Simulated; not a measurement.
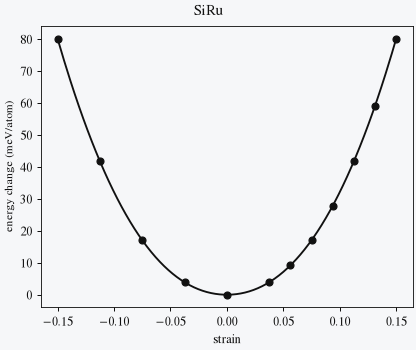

Plotted: energy change against strain for SiRu, space group Pm-3m (No. 221).

Starting cell:
```
CELL_PARAMETERS angstrom
2.91612 0.00000 0.00000
0.00000 2.91612 0.00000
0.00000 0.00000 2.91612
ATOMIC_POSITIONS crystal
Si 0.50000 0.50000 0.50000
Ru 0.00000 0.00000 0.00000
```

Calculation: homogeneous strain of a crystal along one Voigt pattern with engineering shear, fractional coordinates fixed, by plane-wave density functional theory with PAW datasets, free energies less that of the undisturbed cell, pressure positive in compression; scalar-relativistic. Level: LDA, no spin polarisation.

wave cutoff 420 eV; k mesh 16×16×16; occupations Gaussian; smearing width 0.15 eV; k shift (0, 0, 0) (mesh steps); start as given; strain pattern (0, 0, 0, 0, 1, 0) (xx yy zz yz xz xy with engineering shear).

The points at strain −0.1125, −0.0375, 0.075 and 0.15 follow from computed ones by symmetry.

From this curve and the settings, what does the calculation give for the tensile stress summed over the strain pattern and pressure at the same points?

The tensile stress summed over the strain pattern rises from −15.8 GPa at strain −0.1500 to 15.8 GPa at 0.1500, and changes sign near 0.000. The pressure goes from 0.167 GPa at strain −0.1500 to 0.167 GPa at 0.1500, not monotonically, with a low of −6.336 GPa at 0.0000, and changes sign near −0.148 and 0.148.

| strain | tensile stress summed over the strain pattern (GPa) | pressure (GPa) |
| --- | --- | --- |
| −0.1500 | −15.8 | 0.167 |
| −0.1125 | −10.9 | −2.727 |
| −0.0750 | −6.6 | −4.781 |
| −0.0375 | −2.9 | −5.974 |
| 0.0000 | 0.0 | −6.336 |
| 0.0375 | 2.9 | −5.974 |
| 0.0562 | 4.6 | −5.488 |
| 0.0750 | 6.6 | −4.781 |
| 0.0937 | 8.6 | −3.862 |
| 0.1125 | 10.9 | −2.727 |
| 0.1312 | 13.3 | −1.390 |
| 0.1500 | 15.8 | 0.167 |

Caveats: reference crystal is not relaxed.

Time and hardware: 8 of the runs behind this (LDA single point; inputs of 2 atoms) needed 1.9 to 8.4 s of wall time each (median 6.8 s), on one thread (processor not recorded). The program was a development build.
